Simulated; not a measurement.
System: Zn on a slab of content SiNi₃.

Starting cell:
```
CELL_PARAMETERS angstrom
4.89490 0.00000 0.00000
-2.44750 4.23910 0.00000
0.00000 0.00000 22.99510
ATOMIC_POSITIONS crystal
Si 0.66667 0.33333 0.36964
Ni 0.16667 0.83333 0.36964
Ni 0.16667 0.33333 0.36964
Ni 0.66667 0.83333 0.36964
Si 0.33333 0.66667 0.45655
Ni 0.83333 0.16667 0.45655
Ni 0.83333 0.66667 0.45655
Ni 0.33333 0.16667 0.45655
Si 0.00000 0.00000 0.54386
Ni 0.49962 0.50038 0.54315
Ni 0.49962 0.99924 0.54315
Ni 0.00076 0.50038 0.54315
Si 0.66667 0.33333 0.62932
Ni 0.16497 0.83503 0.62921
Ni 0.16497 0.32993 0.62921
Ni 0.67007 0.83503 0.62921
```

One of the inputs:
```
crystal:
  lattice:
    - [4.894940614, 0.0, 0.0]
    - [-2.447470307, 4.2391429218, 0.0]
    - [0.0, 0.0, 24.9950534128]
  atoms:
    - { symbol: Si, position: [0.6666666667, 0.3333333333, 0.3400672869] }
    - { symbol: Ni, position: [0.1666666667, 0.8333333333, 0.3400672869] }
    - { symbol: Ni, position: [0.1666666667, 0.3333333333, 0.3400672869] }
    - { symbol: Ni, position: [0.6666666667, 0.8333333333, 0.3400672869] }
    - { symbol: Si, position: [0.3333333333, 0.6666666667, 0.4200171515] }
    - { symbol: Ni, position: [0.8333333333, 0.1666666667, 0.4200171515] }
    - { symbol: Ni, position: [0.8333333333, 0.6666666667, 0.4200171515] }
    - { symbol: Ni, position: [0.3333333333, 0.1666666667, 0.4200171515] }
    - { symbol: Si, position: [0.0, 0.0, 0.5003396894] }
    - { symbol: Ni, position: [0.499621461, 0.500378539, 0.4996900996] }
    - { symbol: Ni, position: [0.499621461, -0.0007570779, 0.4996900996] }
    - { symbol: Ni, position: [0.0007570779, 0.500378539, 0.4996900996] }
    - { symbol: Si, position: [0.6666666667, 0.3333333333, 0.5789599858] }
    - { symbol: Ni, position: [0.1649656784, 0.8350343216, 0.578860068] }
    - { symbol: Ni, position: [0.1649656784, 0.3299313567, 0.578860068] }
    - { symbol: Ni, position: [0.6700686433, 0.8350343216, 0.578860068] }
    - { symbol: Zn, position: [0.6666666667, 0.3333333333, 0.6725785095] }
basis:
  ecutwfc: 420
kpoints:
  mp_grid: { grid: [6, 6, 1] }
hamiltonian:
  xc: pbesol
scf:
  occupations: { method: gaussian, width: 0.1 }
output:
  forces: true
  eigenvalues: true
  write_density: true
  write_potential: true
  elf: true
  volumetric_format: npy
relax:
  adjacent_minimum: "off"
  f_tol: 0.03
  max_steps: 70
  constraints: [{ sites: [0, 1, 2, 3, 4, 5, 6, 7] }]
efield:
  axis: 3
  dipole_correction: true
  ramp_width: 0.04
```

Run as:
```bash
dft run input.yaml --threads 4 --pin off --max-ram 10240MiB --backend cpu --events-out ev --progress --plain --runs-dir out
```

Method: adsorption at several starting sites on a slab cut from the named crystal, one adsorbate a surface cell, the lower planes held, the adsorption energy counts from the clean slab and the free, spin-polarised adsorbate, negative where bound, plane waves with PAW datasets, Γ-centred k mesh. Level: PBEsol, no spin polarisation.

```tsv
setting	value
crystal formula	SiNi3
crystal space group number	221
Miller index h	1
Miller index k	1
Miller index l	1
top plane	SiNi3
bottom plane	SiNi3
planes	4
surface cell	(1, 1)
slab thickness as cut	6 Å
vacuum	17 Å
surface area	20.75 Å²
wave cutoff	420 eV
k mesh	6×6×1
occupations	Gaussian
smearing width	0.1 eV
boundary	dipole corrected
adsorbate	Zn
```

Sites are named by a rule of distances and placed in fractions of the cell vectors a and b; the slab's top layers relax too; key: 1 = top site at (0.67, 0.33); 2 = hollow site at (0.33, 0.17).

Predict the adsorption energy of each starting site.

The adsorbate slid sideways from no. 2 (by 1.4 Å). Among these starts the lowest is no. 2, at −1.773 eV; no. 1 is 1.151 eV higher. The height over highest slab atom, in Å, is 2.224 for no. 1 and 1.886 for no. 2. The lateral move, in Å, is 0.00 for no. 1 and 1.41 for no. 2. The dipole change, in e Å, is 0.094 for no. 1 and 0.207 for no. 2.

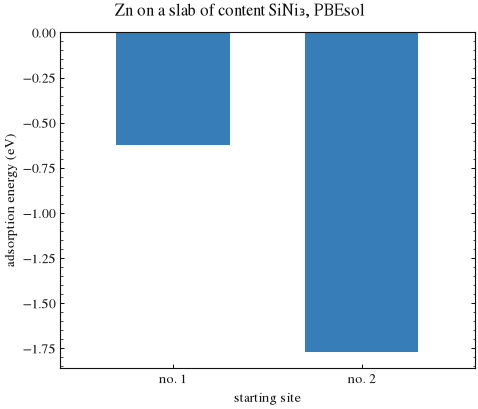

Note: no spin polarisation, a magnetic state may lie lower; xc potential rough in thin density.

Timing: 3 timed runs behind this (PBEsol relaxation; inputs of 16 to 17 atoms) needed 53 s to 2.9 min of wall time each, on 4 threads of Arm Neoverse V1 or Intel Xeon 6975P-C (Granite Rapids). The hosts were shared, and the program was a development build.
